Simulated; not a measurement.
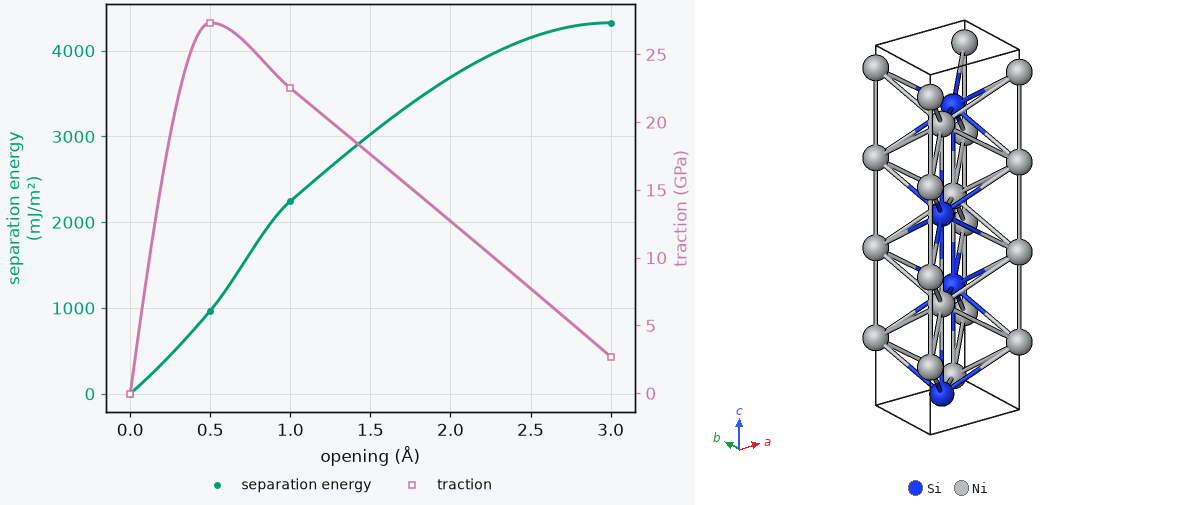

The plot gives the computed separation energy and traction against opening for SiNi₂, space group P6_3/mmc (No. 194). The cell is drawn beside the plot.

Starting cell:
```
CELL_PARAMETERS angstrom
-1.93477 -3.35112 0.00000
1.93477 -3.35112 0.00000
0.00000 0.00000 9.85362
ATOMIC_POSITIONS crystal
Si 0.66667 0.66667 0.31250
Si 0.66667 0.66667 0.81250
Si 0.33333 0.33333 0.06250
Si 0.33333 0.33333 0.56250
Ni 0.00000 0.00000 0.43750
Ni 0.00000 0.00000 0.93750
Ni 0.00000 0.00000 0.18750
Ni 0.00000 0.00000 0.68750
Ni 0.66667 0.66667 0.06250
Ni 0.66667 0.66667 0.56250
Ni 0.33333 0.33333 0.31250
Ni 0.33333 0.33333 0.81250
```

How it was computed, with an electronic-structure code: rigid opening of a crystal across a plane by lengthening cell vector c along the normal, one cut a cell, unrelaxed, by plane-wave density functional theory with PAW datasets, free energies less that of the undisturbed cell; scalar-relativistic. Level: r2SCAN, no spin polarisation.

```
          setting                          value
      wave cutoff                         500 eV
           k mesh                        14×14×5
      occupations                       Gaussian
   smearing width                        0.15 eV
          k shift         (0, 0, 0) (mesh steps)
            start                        relaxed
height of the cut  0 (fraction of cell vector c)
```

Q: Read off the course of the separation energy.

A: It rises from 0.0 mJ/m² at opening 0.0 Å to 4324.8 mJ/m² at 3.0 Å.

Q: How does the traction vary with opening?

A: It goes from −0.04 GPa at opening 0.0 Å to 2.70 GPa at 3.0 Å, not monotonically, with a high of 27.33 GPa at 0.5 Å.

Keep in mind: no spin polarisation, a magnetic state may lie lower.

The computed values:

| opening (Å) | separation energy (mJ/m²) | traction (GPa) |
| --- | --- | --- |
| 0.0 | 0.0 | −0.04 |
| 0.5 | 968.1 | 27.33 |
| 1.0 | 2245.5 | 22.51 |
| 3.0 | 4324.8 | 2.70 |

Cost: 4 of the runs behind this (r2SCAN single point; inputs of 12 atoms) needed 85 s to 3.6 min of wall time each, on 2 threads of virtual AMD Turin (Zen 5). Launch command: `dft run input.yaml --threads 2 --pin off --max-ram 5120MiB --backend cpu --events-out ev --progress --plain --runs-dir out`. The hosts were shared, and the program was a development build.
